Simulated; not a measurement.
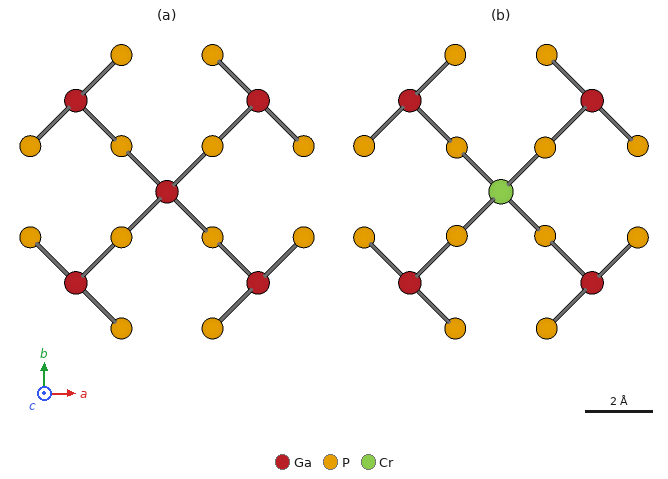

Left: perfect GaP. Right: the same region with one point defect, after relaxing the atoms in a supercell of 32 sites. A ball-and-stick model of the atoms within 5.4 Å of one point, in a slice 4.2 Å thick across the line of sight, seen along the c axis.

Theory: DFT PBE, scalar-relativistic, plane waves, PAW. Settings: plane-wave cutoff 420 eV; k-point mesh 2 × 2 × 2; occupations gaussian; smearing width 0.01 eV; mesh shifted by (0.5, 0.5, 0.5); collinear spin. The cell is small and the k-mesh coarse, so the numbers are rough. A uniform background neutralises the charged cell. The axes drawn are those of the host's conventional cell.

What kind of defect was made?

Answer. A gallium atom is replaced by chromium.

The charge state of the cell is +1.

What does the relaxation do around it?

Answer. In the host the Ga atom has 4 P at 2.38 Å; the Cr atom ends with 4 P at 2.31 Å. Of the host's atoms, a phosphorus atom moves furthest from its site, by 0.07 Å. The cell's net moment is 2.00 μB.

Wall times with 32 atoms in the input, where recorded: PBE single point, 14 s; PBE relaxation, 2.3 min. They ran on 4 threads of Arm Neoverse V1. The times give a sense of scale, and aren't a controlled comparison. The machines were shared, so the times are rough. The program was a development build.
